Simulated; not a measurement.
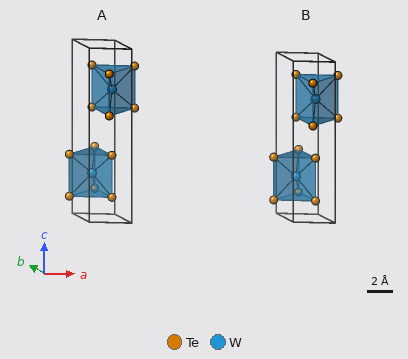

Two geometries of crystalline Te₂W (built on the database structure type), drawn at one scale. One is the start of a relaxation, the other its converged end. A polyhedral model of the cell of the calculation, seen slightly off an axis.

Theory: DFT, PBE-D3(BJ), plane waves, PAW. Set-up: plane-wave cutoff 420 eV; k-point mesh 12 × 12 × 2; occupations fermi dirac; smearing width 0.02 eV; no spin polarisation; cell and atoms relaxed; force threshold 0.005 eV/Å.

### Which of the two is the end point?

Structure B is the relaxed one. After 5 accepted moves (7 points after the start) the energy has fallen by 0.197 eV per cell of the calculation. The largest force component goes from 0.26 to 0.00072 eV/Å. The pressure goes from −1.70 to 0.00 GPa. The line search rejected the trial step at point 1 of the run, counted from 0. The SCF was repeated once at an unchanged geometry on a basis and grid sized afresh for the cell, which shifted the energy by 3.3 meV per cell of the calculation at most. The largest moves relative to the cell, 0.17 Å, are those of Te atoms. W stays in place. The drawn cell changes as follows: a = b 3.562 → 3.500 Å (−1.7 %), c 14.847 → 13.743 Å (−7.4 %); the volume changes by −10.6 %. Among the contacts that change: Te–W 2.729 → 2.723 Å. The space group stays P6_3/mmc (No. 194).

Time and hardware: the PBE-D3(BJ) relaxation behind this (6 atoms in its input) took 29 s on 4 threads of Arm Neoverse V2, with a peak memory of 0.69 GiB. Launch command: `dft run input.yaml --threads 4 --pin off --max-ram 5529MiB --backend cpu --events-out ev --progress --plain --runs-dir out`. The host was shared, so the time is rough. The program was a development build.
